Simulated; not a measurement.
```
Y N
1.0
     4.03987    0.00000    0.00000
    -2.01994    3.49863    0.00000
     0.00000    0.00000    4.92983
Y N
2 2
Direct
  0.33333 0.66667 0.75000
  0.66667 0.33333 0.25000
  0.33333 0.66667 0.25000
  0.66667 0.33333 0.75000
```

Space group P6_3/mmc; the calculation finds a residual pressure of about −8 GPa at this fixed cell. The cell comes from a database of computed structures, not from a measurement.

All numbers below come from an electronic-structure code, DFT LDA, scalar-relativistic, plane waves, PAW.

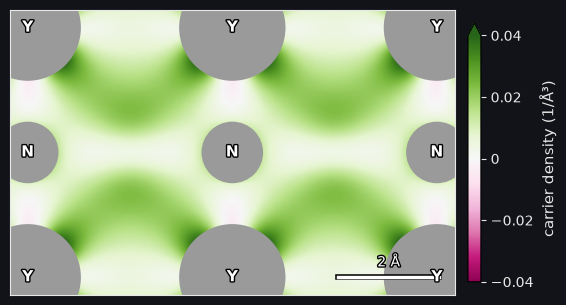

YN. Where the extra electron sits when 0.25 electron is added to the 4-atom cell of the calculation (uniform compensating background, atoms fixed); the change of density for each carrier, counted positive where the carrier is: a map on the (010) plane of the conventional cell, with grey discs over the atomic cores. Cores are masked to 1.0 Å (Y) and 0.6 Å (N).

In a PAW calculation such maps are meaningful between the atoms, not at the nuclei.

**Describe the change of density.**

Summed over atomic cells sized by the Bader volumes, the added electron divides as Y about 50 % and N about 50 %; these cells fill 45 % (Y) and 55 % (N) of the volume, so no element is strongly preferred.
- Over the whole cell, outside the cores, it is densest at the edge of the masked core of Y.
- The counter-flow of charge adds up to under 0.1 e for each carrier.
- These are shares of the net change, screening included; the states that take the carrier can be more concentrated.
- This is very heavy doping, far beyond the dilute limit.

Time and hardware: of two timed runs behind this (inputs of 4 atoms), the shorter needed 38 s of wall time and the longer 39 s, on one thread of Arm Neoverse N1. Launch command: `dft run input.yaml --threads 1 --pin off --max-ram 2560MiB --backend cpu --events-out ev --progress --plain --runs-dir out`. The hosts were shared, so the times are rough. The program was a development build.
